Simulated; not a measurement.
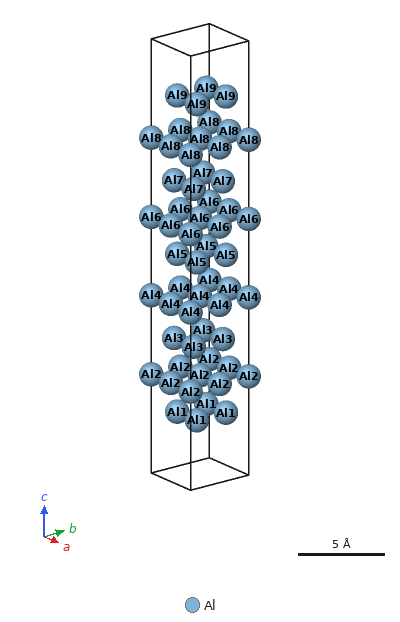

*The structure as given in the input (spheres-only view of the 2 × 2 repeat of the cell, with the vacuum cut short, seen slightly off an axis; atoms are numbered from 1 in the order of the input). An atom can appear more than once, as a periodic image.*

# Al: single-point calculation

- system: Al (slab, 9 atoms in the cell)
- method: DFT, PBE, plane waves, PAW, PAW set soft_1, no spin polarisation

The structure derives from a Materials Project entry. Figures and captions count atoms from 1; the log counts them from 0 in places.

### Log
```
Engine: dft, x86_64-unknown-linux-gnu
Pseudopotentials: kind: paw
Pseudopotential: Al, paw, valence charge 3, recommended cutoff 420 eV (normal), [file]
Functional definition: PBE
  parameter kappa = 0.804
  parameter beta = 0.06672455060314922
  exchange = pbe_x(kappa = kappa, mu = beta*pi^2/3)
  correlation = pbe_c(beta = beta)
Crystal: 9 atoms, lattice volume = 241.598 Å³
Basis set: ecut = 420 eV, 4735 PW (Γ), exchange–correlation on 40×40×480 points (8 copies of the dense FFT grid, shifted against one another)
Bands: 23, of which v1, the nominal top of the filled ones, is band 14 counted from 1 (13 counted from 0)
Symmetry: 6 space group operations
Space group: P3m1 (ITA 156), of the structure as read, at distance tolerance 6.2e-5 Å
k-points: 12 of 81 (time reversal used)
Non-local potential: Al, projectors of the file, l = 0: 2, l = 1: 2, l = 2: 1
PAW form: soft (Blöchl's): semilocal exchange-correlation on the pseudo side does not see the compensation charge
PAW one-centre angular grid: Al, 110 points (default); XC on 64 Gauss nodes
Initial density: superposition of atomic densities (neutral atoms: chi_scale 0, normalization atom)
Initial wavefunctions: pseudopotential atomic-orbital guess
Functional: x = pbe(κ = 0.804, μ = 0.2195149727645171), c = pbe(β = 0.06672455060314922)
SCF iter   1: F=—  HF=-4837.162729 eV  |F-HF|=—  |Δ(HF+E_count)|=         —  Δρ=2.01e-2  dr2=1.57e1  ethr=3.10e-3  p=0.000 e·Å  D=5.99e-9 V/Å  ΔV_dip=-0.00 eV  dr2_dipole=3.95e-2  V_vac-E_F(+/−)=6.83/6.83 eV  ⟨swp⟩=10.9  Hψ=2019  notcnv=0
efield: sawtooth ramp at fractional position 0.8705 (placed from the atoms, in the widest stretch of the axis that holds none; the zero of the levels goes with the place), width 0.0400; the density the first Hamiltonian is built on has a dipole p = 0.000 e·Å; the dipole correction subtracts the counter field D = 5.99e-9 V/Å, which shifts the + side's vacuum level by -0.00 eV against the − side's; the planar-averaged density in the ramp window peaks in size at 2.5e-8 e/Å³
preconditioner: auto → none  [metal: no gap  n_scr=20 (ndim 8)  ℏωp=12.4 eV  f_vac=0.305  sad-step TF]
SCF iter   2: F=—  HF=-4836.724175 eV  |F-HF|=—  |Δ(HF+E_count)|=   4.39e-1  Δρ=1.27e-2  dr2=4.88e0  ethr=3.10e-3  p=-0.000 e·Å  D=-2.90e-7 V/Å  ΔV_dip=0.00 eV  dr2_dipole=1.47e-3  V_vac-E_F(+/−)=6.79/6.79 eV  ⟨swp⟩=1.8  Hψ=394  notcnv=0  defer=21  κ⁻¹=1.0e0(r=1)
SCF iter   3: F=—  HF=-4839.443810 eV  |F-HF|=—  |Δ(HF+E_count)|=    2.72e0  Δρ=2.52e-2  dr2=2.46e2  ethr=3.10e-3  p=-0.112 e·Å  D=-8.42e-2 V/Å  ΔV_dip=2.88 eV  dr2_dipole=2.42e2  V_vac-E_F(+/−)=5.61/2.73 eV  ⟨swp⟩=6.2  Hψ=987  notcnv=0  defer=27  κ⁻¹=6.9e-3(r=2)
SCF iter   4: F=—  HF=-4838.060629 eV  |F-HF|=—  |Δ(HF+E_count)|=    1.38e0  Δρ=1.91e-2  dr2=1.11e2  ethr=3.10e-3  p=0.076 e·Å  D=5.71e-2 V/Å  ΔV_dip=-1.96 eV  dr2_dipole=9.27e1  V_vac-E_F(+/−)=3.39/5.35 eV  ⟨swp⟩=4.3  Hψ=589  notcnv=0  defer=32  κ⁻¹=1.8e-3(r=3)
SCF iter   5: F=—  HF=-4836.380470 eV  |F-HF|=—  |Δ(HF+E_count)|=    1.68e0  Δρ=5.29e-3  dr2=1.25e0  ethr=3.10e-3  p=0.001 e·Å  D=9.52e-4 V/Å  ΔV_dip=-0.03 eV  dr2_dipole=2.90e-3  V_vac-E_F(+/−)=4.75/4.79 eV  ⟨swp⟩=4.0  Hψ=776  notcnv=0  defer=35  κ⁻¹=1.6e-4(r=4)
SCF iter   6: F=—  HF=-4836.316209 eV  |F-HF|=—  |Δ(HF+E_count)|=   6.43e-2  Δρ=3.09e-3  dr2=4.73e-1  ethr=3.10e-3  p=-0.003 e·Å  D=-2.61e-3 V/Å  ΔV_dip=0.09 eV  dr2_dipole=2.07e-4  V_vac-E_F(+/−)=4.71/4.62 eV  ⟨swp⟩=2.2  Hψ=405  notcnv=0  defer=32  κ⁻¹=2.9e-5(r=5)
SCF iter   7: F=—  HF=-4836.346136 eV  |F-HF|=—  |Δ(HF+E_count)|=   2.99e-2  Δρ=3.89e-3  dr2=1.52e0  ethr=1.75e-3  p=0.020 e·Å  D=1.47e-2 V/Å  ΔV_dip=-0.50 eV  dr2_dipole=1.53e-1  V_vac-E_F(+/−)=4.22/4.72 eV  ⟨swp⟩=2.8  Hψ=389  notcnv=0  defer=36  κ⁻¹=2.3e-5(r=6)
SCF iter   8: F=—  HF=-4836.289056 eV  |F-HF|=—  |Δ(HF+E_count)|=   5.71e-2  Δρ=1.28e-3  dr2=6.17e-2  ethr=1.75e-3  p=-0.002 e·Å  D=-1.38e-3 V/Å  ΔV_dip=0.05 eV  dr2_dipole=1.36e-2  V_vac-E_F(+/−)=4.44/4.39 eV  ⟨swp⟩=2.4  Hψ=402  notcnv=0  defer=30  κ⁻¹=7.8e-6(r=7)
SCF iter   9: F=—  HF=-4836.284545 eV  |F-HF|=—  |Δ(HF+E_count)|=   4.51e-3  Δρ=6.68e-4  dr2=2.83e-2  ethr=2.28e-4  p=-0.002 e·Å  D=-1.41e-3 V/Å  ΔV_dip=0.05 eV  dr2_dipole=9.98e-3  V_vac-E_F(+/−)=4.24/4.19 eV  ⟨swp⟩=2.4  Hψ=329  notcnv=0  defer=33  κ⁻¹=5.2e-6(r=8)
SCF iter  10: F=—  HF=-4836.284631 eV  |F-HF|=—  |Δ(HF+E_count)|=   8.59e-5  Δρ=6.17e-4  dr2=2.62e-2  ethr=1.05e-4  p=0.003 e·Å  D=1.94e-3 V/Å  ΔV_dip=-0.07 eV  dr2_dipole=8.75e-3  V_vac-E_F(+/−)=4.13/4.20 eV  ⟨swp⟩=2.1  Hψ=317  notcnv=0  defer=33  κ⁻¹=2.6e-6(r=8)
SCF iter  11: F=—  HF=-4836.283460 eV  |F-HF|=—  |Δ(HF+E_count)|=   1.17e-3  Δρ=1.11e-4  dr2=1.04e-4  ethr=9.71e-5  p=0.000 e·Å  D=1.77e-4 V/Å  ΔV_dip=-0.01 eV  dr2_dipole=2.06e-6  V_vac-E_F(+/−)=4.11/4.11 eV  ⟨swp⟩=1.3  Hψ=256  notcnv=0  defer=33  κ⁻¹=4.1e-7(r=8)
SCF iter  12: F=—  HF=-4836.283505 eV  |F-HF|=—  |Δ(HF+E_count)|=   4.55e-5  Δρ=7.37e-5  dr2=6.22e-4  ethr=3.87e-7  p=0.000 e·Å  D=1.63e-4 V/Å  ΔV_dip=-0.01 eV  dr2_dipole=3.02e-7  V_vac-E_F(+/−)=4.10/4.10 eV  ⟨swp⟩=4.7  Hψ=570  notcnv=0  defer=33  κ⁻¹=7.3e-7(r=8)
SCF iter  13: F=—  HF=-4836.283491 eV  |F-HF|=—  |Δ(HF+E_count)|=   1.38e-5  Δρ=4.28e-5  dr2=1.79e-4  ethr=3.87e-7  p=0.000 e·Å  D=2.37e-4 V/Å  ΔV_dip=-0.01 eV  dr2_dipole=1.42e-4  V_vac-E_F(+/−)=4.10/4.11 eV  ⟨swp⟩=3.1  Hψ=366  notcnv=0  defer=33  κ⁻¹=7.3e-6(r=8)
SCF iter  14: F=—  HF=-4836.283552 eV  |F-HF|=—  |Δ(HF+E_count)|=   6.08e-5  Δρ=1.36e-4  dr2=8.86e-3  ethr=3.87e-7  p=-0.000 e·Å  D=-2.80e-4 V/Å  ΔV_dip=0.01 eV  dr2_dipole=9.59e-3  V_vac-E_F(+/−)=4.11/4.10 eV  ⟨swp⟩=2.9  Hψ=325  notcnv=0  defer=33  κ⁻¹=2.9e-6(r=8)
SCF iter  15: F=—  HF=-4836.283492 eV  |F-HF|=—  |Δ(HF+E_count)|=   6.04e-5  Δρ=3.44e-5  dr2=1.72e-4  ethr=3.87e-7  p=0.000 e·Å  D=2.85e-4 V/Å  ΔV_dip=-0.01 eV  dr2_dipole=1.10e-5  V_vac-E_F(+/−)=4.10/4.11 eV  ⟨swp⟩=3.5  Hψ=359  notcnv=0  defer=33  κ⁻¹=6.4e-6(r=8)
SCF iter  16: F=—  HF=-4836.283491 eV  |F-HF|=—  |Δ(HF+E_count)|=   3.96e-7  Δρ=1.17e-5  dr2=5.91e-6  ethr=3.87e-7  p=0.000 e·Å  D=2.60e-4 V/Å  ΔV_dip=-0.01 eV  dr2_dipole=3.85e-8  V_vac-E_F(+/−)=4.10/4.11 eV  ⟨swp⟩=1.8  Hψ=266  notcnv=0  defer=33  κ⁻¹=3.0e-6(r=8)
SCF iter  17: F=—  HF=-4836.283500 eV  |F-HF|=—  |Δ(HF+E_count)|=   9.11e-6  Δρ=4.71e-6  dr2=7.16e-7  ethr=2.19e-8  p=0.000 e·Å  D=2.52e-4 V/Å  ΔV_dip=-0.01 eV  dr2_dipole=7.50e-8  V_vac-E_F(+/−)=4.10/4.11 eV  ⟨swp⟩=3.3  Hψ=411  notcnv=0  defer=33  κ⁻¹=3.9e-6(r=8)
SCF iter  18: F=—  HF=-4836.283501 eV  |F-HF|=—  |Δ(HF+E_count)|=   2.30e-7  Δρ=8.83e-6  dr2=7.23e-6  ethr=2.65e-9  p=0.000 e·Å  D=2.09e-4 V/Å  ΔV_dip=-0.01 eV  dr2_dipole=8.65e-7  V_vac-E_F(+/−)=4.10/4.11 eV  ⟨swp⟩=3.9  Hψ=438  notcnv=0  defer=33  κ⁻¹=5.1e-6(r=8)
SCF iter  19: F=—  HF=-4836.283500 eV  |F-HF|=—  |Δ(HF+E_count)|=   2.53e-7  Δρ=3.21e-6  dr2=3.71e-7  ethr=2.65e-9  p=0.000 e·Å  D=2.35e-4 V/Å  ΔV_dip=-0.01 eV  dr2_dipole=2.52e-10  V_vac-E_F(+/−)=4.10/4.11 eV  ⟨swp⟩=3.6  Hψ=390  notcnv=0  defer=33  κ⁻¹=2.3e-6(r=8)
SCF iter  20: F=—  HF=-4836.283500 eV  |F-HF|=—  |Δ(HF+E_count)|=  4.79e-10  Δρ=2.81e-6  dr2=4.81e-7  ethr=1.37e-9  p=0.000 e·Å  D=2.23e-4 V/Å  ΔV_dip=-0.01 eV  dr2_dipole=6.56e-8  V_vac-E_F(+/−)=4.10/4.11 eV  ⟨swp⟩=3.2  Hψ=397  notcnv=0  defer=33  κ⁻¹=2.4e-6(r=8)
SCF iter  21: F=-4836.283500 eV  HF=-4836.283500 eV  |F-HF|=3.07e-9  |Δ(HF+E_count)|=   2.32e-8  Δρ=8.15e-7  dr2=4.49e-9  ethr=3.70e-10  p=0.000 e·Å  D=2.36e-4 V/Å  ΔV_dip=-0.01 eV  dr2_dipole=2.20e-12  V_vac-E_F(+/−)=4.10/4.11 eV  ⟨swp⟩=12.8  Hψ=1557  notcnv=0
SCF 1 converged in 21 iterations: F = -4836.283500 eV  dr2 = 4.49e-9
  greatest PAW one-centre occupation: 0.462 electrons in one spin orbital (limit 2), on the Al atom at site 8 (counted from 0), in its partial waves of l = 0
```

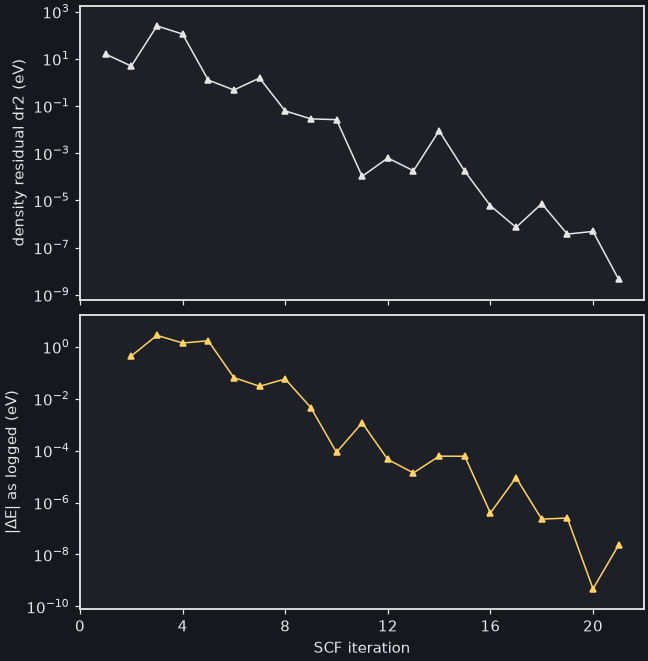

*Convergence of the self-consistent field: density residual dr2 and size of the energy change against the SCF iteration.*

The residual falls unevenly and jumps up by a factor of two or more 5 times on the way down.

```
SCF converged after 21 iterations
Stability not checked: this state was not tested for a lower state beside it, because the mixer in use, unlike msr1, does not test its closes by its own steps (another_mixer; see scf.mixing.algorithm and scf.lower_state_search)
Free energy (F): -4836.283500 eV
Harris-Foulkes:  -4836.283500 eV  (|F-HF|=3.07e-9)
Internal energy: -4836.282421 eV  (E = F + TS)
E sigma→0 (E₀):  -4836.283500 eV
Entropy (-TS):   -0.001079 eV (-0.120 meV/atom)
Fermi energy:    3.326214 eV
Dipole field:    D = 0.000234 V/Å  (p = 0.000312 e·Å, saw-weighted, corrected)
Work function:   Φ+ = 4.0975 eV   Φ− = 4.1055 eV
Levels:          The Fermi level and band energies are counted from a zero that moves with the ramp; work functions are not
--- Per-component energies (eV) ---
  E_band       = -25.527034
  E_kinetic    = 199.108508
  E_local      = -7842.365377  (includes V_loc(G=0)·N_el)
  E_nonlocal   = 90.083834
  E_hartree    = 3909.153885
  E_xc         = -336.816729
  E_vxc        = -259.333828  (∫ρ·V_xc dr)
  E_paw        = -4224.472838  (= ΣΔE_a)
  E_vpaw       = -31.326368  (= ΣTr[D̂ρ^β])
  E_aug_tail   = -0.000018  (compensation charges beyond the density's cutoff)
  E_efield     = 0.000000  (sawtooth field / dipole correction)
  E_vefield    = 0.000074  (∫n·V_field dr)
  E_ewald      = 3369.026315
  E_smearing   = -0.001079  (= −TS)
  E_closure    = 0.000000  (closes the sum)
  Σ components = -4836.283500   (vs F -4836.283500, Δ=0.00e0)
--- Forces (eV/Å), atoms counted from 1 ---
  atom   1  Al     0.00000000     0.00000000    -0.08834860
  atom   2  Al     0.00000000     0.00000000     0.08801343
  atom   3  Al     0.00000000    -0.00000000    -0.00500941
  atom   4  Al    -0.00000000     0.00000000     0.02108207
  atom   5  Al    -0.00000000     0.00000000    -0.00733740
  atom   6  Al    -0.00000000    -0.00000000     0.02508419
  atom   7  Al     0.00000000    -0.00000000    -0.06547379
  atom   8  Al     0.00000000     0.00000000     0.00706025
  atom   9  Al    -0.00000000     0.00000000     0.02493112
  max |Σ_I F_I| component: 1.87e-6 eV/Å
--- Band table (eV; the first three rows and the last of 12) ---
  k-point 0: bands = ["-7.6908", "-7.4458", "-7.0993", "-6.5490", "-5.8848", "-5.0977", "-4.1481", "-3.0871", "-1.8660", "-0.6746", "0.7673", "2.2205", "3.7324", "5.1839", "6.3972", "7.2361", "7.4875", "8.7320", "8.8093", "10.6164", "10.6921", "12.8289", "12.8387"]
  k-point 1: bands = ["-7.3923", "-7.1477", "-6.8020", "-6.2526", "-5.5895", "-4.8038", "-3.8556", "-2.7961", "-1.5746", "-0.3953", "1.0475", "2.4972", "4.0046", "5.4530", "6.6687", "7.5191", "7.7703", "8.9921", "9.0574", "10.4869", "10.5482", "10.7599", "11.0407"]
  k-point 2: bands = ["-6.5007", "-6.2573", "-5.9136", "-5.3670", "-4.7077", "-3.9260", "-2.9827", "-1.9285", "-0.7091", "0.4407", "1.8762", "3.3029", "4.7614", "6.1006", "6.3331", "6.7418", "6.9898", "7.5168", "7.6360", "8.0668", "8.4036", "8.6965", "8.7989"]
  k-point 11: bands = ["0.0423", "0.1871", "0.1873", "0.2903", "0.3924", "0.4091", "0.6039", "0.6879", "0.7101", "1.1278", "1.1286", "1.2128", "1.3609", "2.1680", "2.1965", "2.6388", "2.7114", "2.8132", "3.1054", "3.6985", "4.2844", "4.7356", "4.7424"]
```

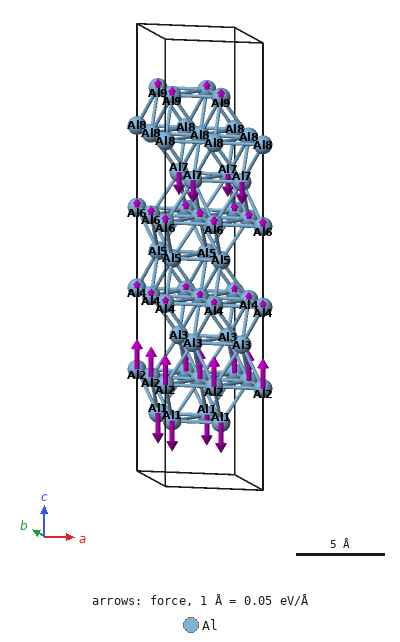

*Forces on the atoms as pink arrows (ball-and-stick view of the 2 × 2 repeat of the cell, with the vacuum cut short, seen slightly off an axis; atoms are numbered from 1 in the order of the input); the smallest are left out.*

The largest act on Al1, Al2 (0.09 eV/Å); Al7 (0.07 eV/Å). The geometry is not a stationary point of this energy.

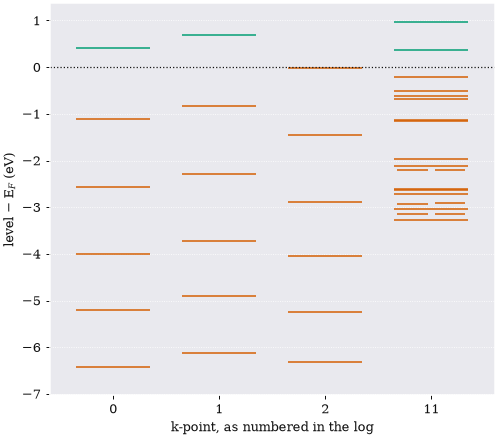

*Kohn–Sham levels near the Fermi level (dotted) at the few k-points that the log prints; levels within 0.02 eV of each other stand side by side.*

The system is metallic on the full mesh.

The run was set up as follows.

### The input
```yaml
crystal:
  lattice:
    - [2.8535431555, 0.0, 0.0]
    - [-1.4267715777, 2.4712408634, 0.0]
    - [0.0, 0.0, 34.2605579378]
  atoms:
    - { symbol: Al, position: [0.3333333333, 0.6666666667, 0.116752331] }
    - { symbol: Al, position: [0.0, 0.0, 0.1852090283] }
    - { symbol: Al, position: [0.6666666667, 0.3333333333, 0.2536657256] }
    - { symbol: Al, position: [0.0, 0.0, 0.3221224229] }
    - { symbol: Al, position: [0.3333333333, 0.6666666667, 0.3899858424] }
    - { symbol: Al, position: [0.0, 0.0, 0.457816857] }
    - { symbol: Al, position: [0.6666666667, 0.3333333333, 0.5268325032] }
    - { symbol: Al, position: [0.0, 0.0, 0.5950901729] }
    - { symbol: Al, position: [0.3333333333, 0.6666666667, 0.6643370484] }
kpoints:
  mp_grid: { grid: [9, 9, 1] }
hamiltonian:
  xc: pbe
  pseudopotentials: { kind: paw, paw: { folder: soft_1 } }
scf:
  occupations: { method: tetrahedron_uncorrected }
output:
  forces: true
  eigenvalues: true
efield:
  axis: 3
  dipole_correction: true
  ramp_width: 0.04
```

Run as:
```bash
dft run input.yaml --threads 1 --pin off --max-ram 3072MiB --backend cpu --events-out ev --progress --plain --runs-dir out
```

### Key numbers

| quantity | value |
| --- | --- |
| outcome | converged |
| electrons treated | 27 |
| free energy | −4836.2835 eV |
| Fermi energy | 3.326 eV |
| gap on the k-point mesh | none (metallic) |
| largest force (length of the vector) | 0.088 eV/Å |
| hardware | 1 thread of Intel Xeon (Sapphire Rapids), 16 GiB of memory available, shared host |
| wall time | 5.6 s |
| peak memory | 0.39 GiB |

### Remarks

Settings noted for this run: scf.occupations.width removed; scf.occupations.method set to tetrahedron_uncorrected (from gaussian); basis.ecutwfc removed.
